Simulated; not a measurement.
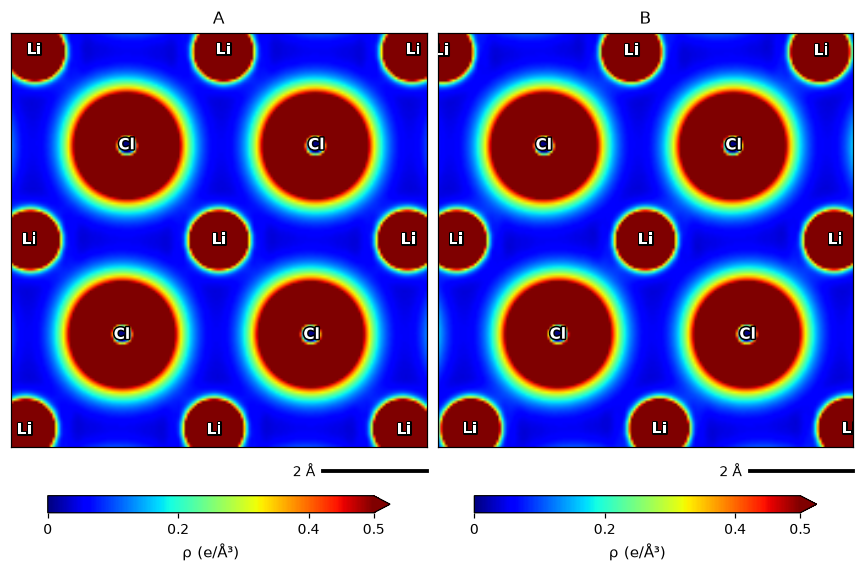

LiCl. The valence charge density (pseudo) of two cells that differ in size and shape, on the (101) plane of each (indices in the axes of the calculation cell), at one length scale and on one colour scale; one has 17.3 and the other 18.1 Å³ an atom.

Space group I4/mmm.

Computed with DFT PBE, scalar-relativistic, plane waves, PAW.

Core electrons are frozen (PAW), and the valence fields are smoothed inside the atomic spheres.

### Which is the denser cell? Describe the effect of the change.

Panel A is the smaller cell, by 5 % in volume. From the larger cell to the smaller, the shortest Li–Cl contact goes from 2.50 to 2.56 Å, and the density at its midpoint from 0.25 to 0.22 e/Å³; the pressure goes from −1.4 to −0.4 GPa; the Kohn–Sham gap goes from 5.9 eV to 6.1 eV.

Two timed runs behind this (PBE single point; inputs of 2 atoms) needed 1.3 s of wall time each, on one thread of Arm Neoverse V2. The hosts were shared, so the times are rough. The program was a development build.
